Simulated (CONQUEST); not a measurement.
**Ca3PbO: 7 runs along one coordinate**

System: Ca3PbO (5 atoms in the cell).
Method: Kohn-Sham DFT of a periodic cell, PBE, PseudoDojo NC PBE, no spin polarisation (CONQUEST 1.3).

The 7 runs differ only in the geometry, by an even scaling of the cell at fixed fractional positions. The structure derives from an entry of the Crystallography Open Database.

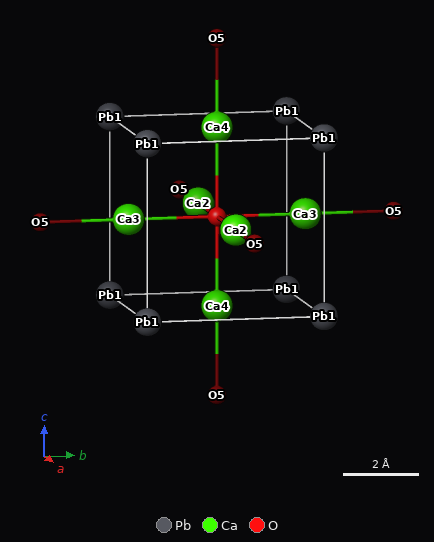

Figure 1. The structure of run 4 (ball-and-stick view of the cell of the calculation, seen slightly off an axis; neighbours outside the cell are drawn fainter; atoms are numbered from 1 in the order of the input).

**Input of run 4**
```
IO.Title Ca3PbO
IO.Coordinates coords.dat
IO.FractionalAtomicCoords T
IO.Iprint 2
IO.Iprint_init 1
General.NumberOfSpecies 3
General.PseudopotentialType hamann
AtomMove.TypeOfRun static
AtomMove.FullStress T
Grid.PointsAlongX 60
Grid.PointsAlongY 60
Grid.PointsAlongZ 60
DM.SolutionMethod diagon
Diag.MPMesh T
Diag.GammaCentred T
Diag.MPMeshX 6
Diag.MPMeshY 6
Diag.MPMeshZ 6
Diag.kT 0.00183747
minE.SCTolerance 1e-6
SC.MaxIters 100
IO.AtomChargeOutput T
%block ChemicalSpeciesLabel
1 207.200 Pb
2 40.080 Ca
3 16.000 O
%endblock
```

Command:
```bash
OMP_NUM_THREADS=1 Conquest
```

Lattice vectors (Å) and fractional positions of run 4:
```
   4.847000    0.000000    0.000000
   0.000000    4.847000    0.000000
   0.000000    0.000000    4.847000
Pb  0.000000  0.000000  0.000000
Ca  0.000000  0.500000  0.500000
Ca  0.500000  0.000000  0.500000
Ca  0.500000  0.500000  0.000000
O   0.500000  0.500000  0.500000
```

Run 2 has the same physical settings and fractional positions; its lattice vectors (Å) are:
```
   4.781492    0.000000    0.000000
   0.000000    4.781492    0.000000
   0.000000    0.000000    4.781492
```

**Results, with one run withheld**

```tsv
run	volume per atom (Å³)	free energy per atom, from the lowest run given (meV)	pressure (GPa)
1	21.408	30.13	5.58
2	21.864	?	?
3	22.319	7.41	2.45
4	22.775	2.25	1.33
5	23.230	0.00	0.20
6	23.685	0.42	−0.50
7	24.141	3.55	−1.74
```

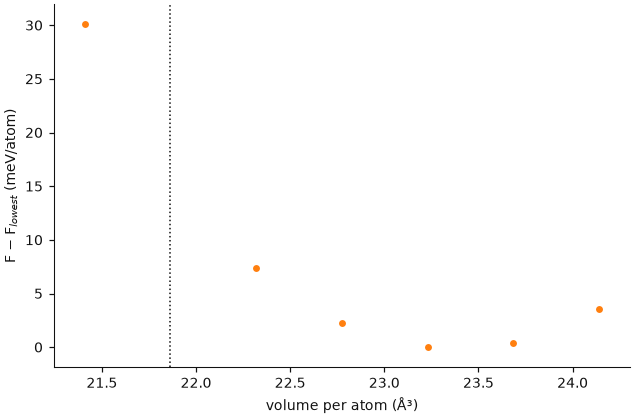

Figure 2. Free energy per atom of the runs given; the dotted line marks run 2.

Estimate the energy of run 2 from the others.

A cubic polynomial in V^(−2/3) (the Birch–Murnaghan form), fitted to the 6 runs given, misses them by at most 0.13 meV per atom. With x = V^(−2/3) − 0.12402 Å⁻², it reads F = 1.2541 + 1735.1 x + 5.5219e+05 x² + 6.3778e+06 x³ (meV per atom). At run 2 it gives 16.63 meV per atom, and the run itself gives 16.56. The slope of the fit gives a pressure −dF/dV of 3.94 GPa there, and the run prints 3.93 GPa. The fit has its minimum at 23.351 Å³ per atom, where V d²F/dV² gives 47.6 GPa: the bulk modulus at this level, since symmetry fixes the shape and the positions.

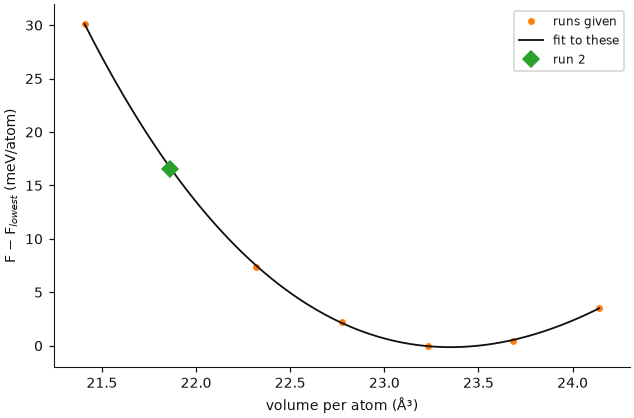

Figure 3. The fit and the withheld run.

**Some lines of the output (run 2)**
```
[...]
          DFT Total Energy                 :      -203.208680501300876 Ha
          Free Energy (E-TS)               :      -203.211988383866498 Ha
          DFT Total Energy                 :      -203.208914014074310 Ha
          Free Energy (E-TS)               :      -203.211298719640865 Ha
          DFT Total Energy                 :      -203.211069504392839 Ha
          Free Energy (E-TS)               :      -203.211260090687233 Ha
          DFT Total Energy                 :      -203.211181984260065 Ha
          Free Energy (E-TS)               :      -203.211257106441337 Ha
          DFT Total Energy                 :      -203.211191272516885 Ha
          Free Energy (E-TS)               :      -203.211256591059225 Ha
          DFT Total Energy                 :      -203.211191593292085 Ha
      | Free Energy as E-TS      =      -203.211256591059225 Ha
      |* DFT total energy        =      -203.211191593292085 Ha
    force: Average pressure:      3.92761671 GPa
```

Notes: Points of doubt noted for this run: small atomic basis. Spin–orbit coupling is left out, which matters for Pb. With a small basis of atomic orbitals these values can differ much from converged plane-wave results.

Timing: 7 timed runs behind this (PBE equation of state) took 87 to 99 s of wall time each (median 92 s), on one thread of AMD EPYC 9R45 (Zen 5). The hosts were shared with other jobs, which can slow a run.
